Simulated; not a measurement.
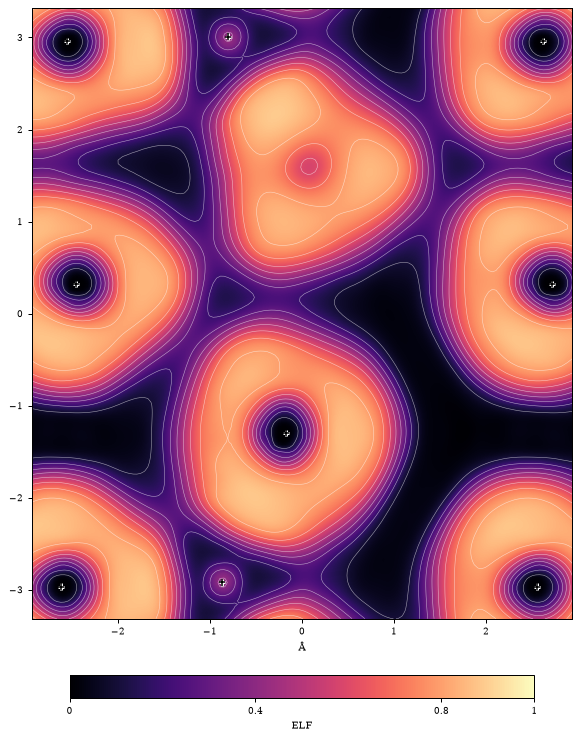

The electron localisation function on a plane through atoms (crosses mark nuclei in the plane).

Theory: DFT PBE, scalar-relativistic, plane waves, PAW.

Candidates:
A. Co$_{3}$Si, a = 4.98 Å, b = 4.98 Å, c = 3.98 Å, α = 90.00°, β = 90.00°, γ = 120.00°. Space group P6₃/mmc; a cell that goes back to a database of computed crystals (as listed there, or changed since), not necessarily the ambient phase; spin-polarised.
B. TiAl, a = 5.64 Å, b = 8.15 Å, c = 2.82 Å, α = 90.00°, β = 90.00°, γ = 90.00°. Space group Cmme; not relaxed (largest force 0.4 eV/Å); computed without spin polarisation.
C. Si$_{3}$N$_{4}$ (amorphous cell), a = 5.17 Å, b = 4.95 Å, c = 5.93 Å, α = 89.28°, β = 89.40°, γ = 90.21°. 

Q: Which candidate gave the map?

A: Candidate C: Si$_{3}$N$_{4}$ on the (010) plane of the calculation cell, which holds Si and N. Si–N (1.77 Å): the ELF peaks at about 0.90 between the atoms.

Wall time of the runs: PBE single point (2 runs, 4 to 14 atoms), 48 to 67 s each on 2 threads of Intel Xeon at 2.5 GHz (Skylake/Cascade Lake); PBE cell relaxation (8 atoms), 96 s on 2 threads of AMD EPYC 9R45 (Zen 5). This isn't a like-for-like benchmark. The hosts were shared with other jobs. The program was a development build.
